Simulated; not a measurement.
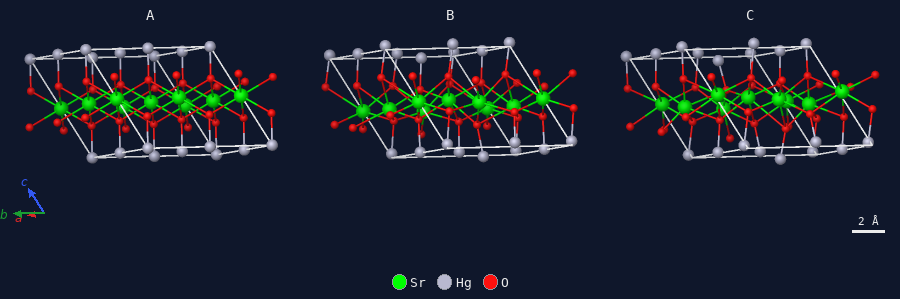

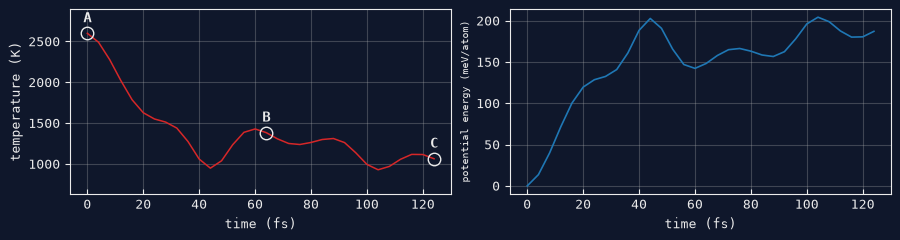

Molecular dynamics of a 16-atom cell of SrHgO2 (set up in R-3m), of which 124 fs are on record. Frames (A at 0 fs, B at 64 fs, C at 124 fs) and the history of the run. A ball-and-stick model of the reduced simulation cell, seen from a free direction. Bonds to atoms that aren't drawn are left out. Lengths and directions refer to the drawn axes.

Computed with DFT PBE, scalar-relativistic, plane waves, PAW. Set-up: plane-wave cutoff 420 eV; k-point mesh 2 × 2 × 2; Fermi-Dirac smearing 0.224 eV; volume 1.1 times that of the reference cell; constant energy (NVE); velocities drawn for 2600 K; time step 4 fs.

Input file:
```yaml
crystal:
  lattice:
    - [3.9722677495, 6.8801695634, 0.0]
    - [7.944535499, 0.0, 0.0]
    - [3.9722677495, 2.2933898545, -6.5809492783]
  atoms:
    - { symbol: Sr, position: [0.5, 0.5, 0.5] }
    - { symbol: Sr, position: [0.5, 0.0, 0.5] }
    - { symbol: Sr, position: [0.0, 0.5, 0.5] }
    - { symbol: Sr, position: [0.0, 0.0, 0.5] }
    - { symbol: Hg, position: [0.0, 0.0, 0.0] }
    - { symbol: Hg, position: [0.0, 0.5, 0.0] }
    - { symbol: Hg, position: [0.5, 0.0, 0.0] }
    - { symbol: Hg, position: [0.5, 0.5, 0.0] }
    - { symbol: O, position: [0.10367943, 0.10367943, 0.68896171] }
    - { symbol: O, position: [0.10367943, 0.60367943, 0.68896171] }
    - { symbol: O, position: [0.60367943, 0.10367943, 0.68896171] }
    - { symbol: O, position: [0.60367943, 0.60367943, 0.68896171] }
    - { symbol: O, position: [0.89632057, 0.89632057, 0.31103829] }
    - { symbol: O, position: [0.89632057, 0.39632057, 0.31103829] }
    - { symbol: O, position: [0.39632057, 0.89632057, 0.31103829] }
    - { symbol: O, position: [0.39632057, 0.39632057, 0.31103829] }
basis:
  ecutwfc: 420
kpoints:
  mp_grid: { grid: [2, 2, 2], shift: [0.5, 0.5, 0.5] }
hamiltonian:
  xc: pbe
scf:
  occupations: { method: fermi_dirac, width: 0.2241 }
  lower_state_search: "off"
  convergence: { dr2_threshold: 1.0e-07 }
output:
  forces: true
  stress: true
md:
  timestep: 4.0
  n_steps: 33
  ensemble: nve
  temperature: 2600.0
  initial_velocities: maxwell_boltzmann
  seed: 51787
```

Command:
```bash
dft run input.yaml --threads 4 --pin off --max-ram 5120MiB --backend cpu --events-out ev --progress --plain --runs-dir out
```

**What do the frames and curves show?**

The mean temperature in the second half is 1169 K (standard deviation 134 K). The potential energy still changes at the end, so equilibrium isn't shown. The potential energy in the second half lies on average 174 meV per atom above the first frame. The mean pressure there is −1.0 GPa. In the second half of the run the atoms are, in the root-mean-square, this far from where they began (common drift taken out): Hg 0.45 Å, O 0.42 Å, Sr 0.32 Å. The run lasts only 124 fs, too short to tell vibration from diffusion. The total energy stays between 0 and 2.7 meV per atom of its start. A straight-line fit has a slope that amounts to +0.012 meV per atom over 124 fs (under 0.1 % of the mean kinetic energy), and the ripple about it is 1.2 % of the kinetic energy's fluctuation. With a drift under 2 % and a ripple under 7 %, the integration is accurate. The time step of 4 fs is long for the fastest vibrations here (lightest element oxygen). The run was cut off by its time limit after 31 steps.

The run took 4.9 min on 4 threads of Arm Neoverse N1, with other jobs on the host, peak memory 1.1 GiB.
